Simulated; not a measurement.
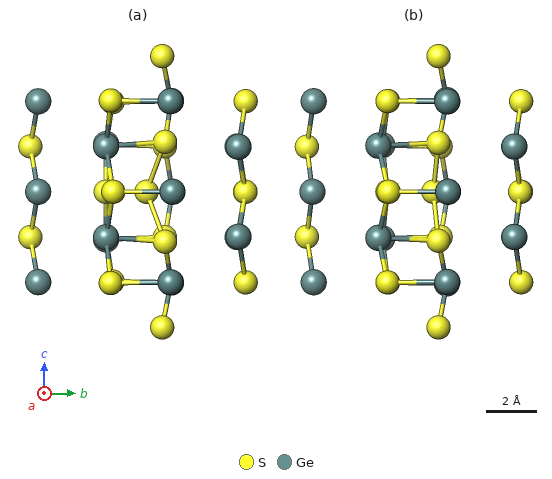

The structure of a defect cell of composition Ge₂₃S₂₅ (cell charge +1) before (left) and after (right) a relaxation, at one scale.

Style: ball-and-stick. Shown: the atoms within 5.8 Å of the atom that moves most (axes of the cell of the calculation (origin shifted)), along the a axis.

Case: S on a Ge site (c), charge +1, atoms relaxed at the host's cell.

These are results of DFT PBE, scalar-relativistic, plane waves, PAW, not measurements. (plane-wave cutoff 420 eV; k-point mesh 2 × 2 × 2; occupations gaussian; smearing width 0.01 eV; mesh shifted by (0.5, 0.5, 0.5); collinear spin; atoms relaxed in a fixed cell; force threshold 0.025 eV/Å; at most 45 steps)

What changed between the two?

Answer. An S atom moves most: 0.45 Å along [−1 3 0]. By element the largest moves are S 0.45 Å, Ge 0.15 Å. The cell doesn't change. Near-neighbour distances that change, for instance: S–S 2.500 → 2.344 Å, Ge–S 2.488 → 2.581 Å, Ge–S 2.454 → 2.526 Å, S–S 2.157 → 2.107 Å. Bond angles that change, for instance: S–S–Ge 76.0° → 90.9°, S–S–S 123.7° → 108.8°, Ge–S–Ge 101.9° → 94.1°. After 8 accepted moves (9 points after the start) the energy has fallen by 0.214 eV per cell of the calculation. Largest force component: 0.18 eV/Å at the start, 0.0077 eV/Å at the end. The line search rejected the trial step at point 6 of the run, counted from 0. The run took 16 min on 4 threads of Arm Neoverse V2, on a shared host, peak memory 5.2 GiB.

Limits of the set-up: the cell is charged, on a uniform background, and energies carry no finite-size correction.
